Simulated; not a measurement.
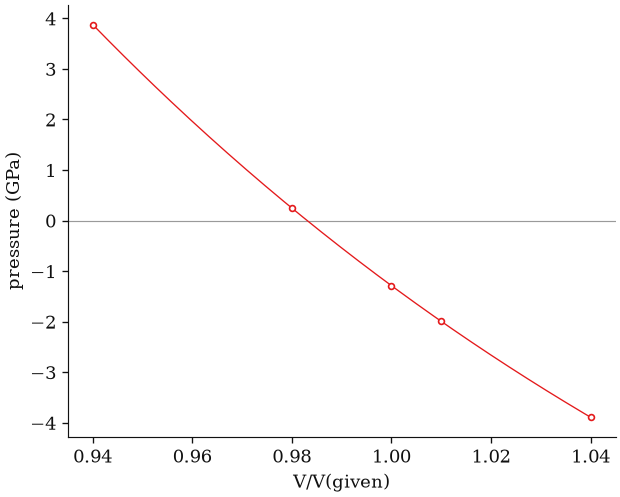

The plot gives the computed pressure against V/V(given).

Method: periodic Kohn-Sham DFT of a crystal at fixed atoms, scaled to the stated factor times the given cell; pressure positive in compression. Level: PBEsol.

Question: For which of these solids was it computed?
A. Sr₂NCl, R-3m (No. 166), 22.8 Å³/atom
B. Ga₂Pt, Fm-3m (No. 225), 17.2 Å³/atom
C. ZnS, P6_3mc (No. 186), 19.6 Å³/atom

Answer: C, ZnS: pressure from −3.892 GPa to 3.878 GPa. The others give: Sr₂NCl, pressure from −3.112 GPa to 2.577 GPa; Ga₂Pt, pressure from −6.0 GPa to 6.8 GPa.

For Ga₂Pt, limits of the calculation: no spin-orbit coupling on heavy atoms.

For Sr₂NCl, limits of the calculation: the atomic fractions, and in a volume scan the shape, are frozen while scaling, which makes layered, chain and framework solids too stiff.

For ZnS, limits of the calculation: PAW files made with PBE; the atomic fractions, and in a volume scan the shape, are frozen while scaling, which makes layered, chain and framework solids too stiff.

Run times: 13 timed runs behind this (inputs of 3 to 4 atoms) needed 2 to 62 s of wall time each (median 13 s), on one thread of various AMD EPYC and Intel Xeon processors. The hosts were shared with other jobs. The program was a development build.
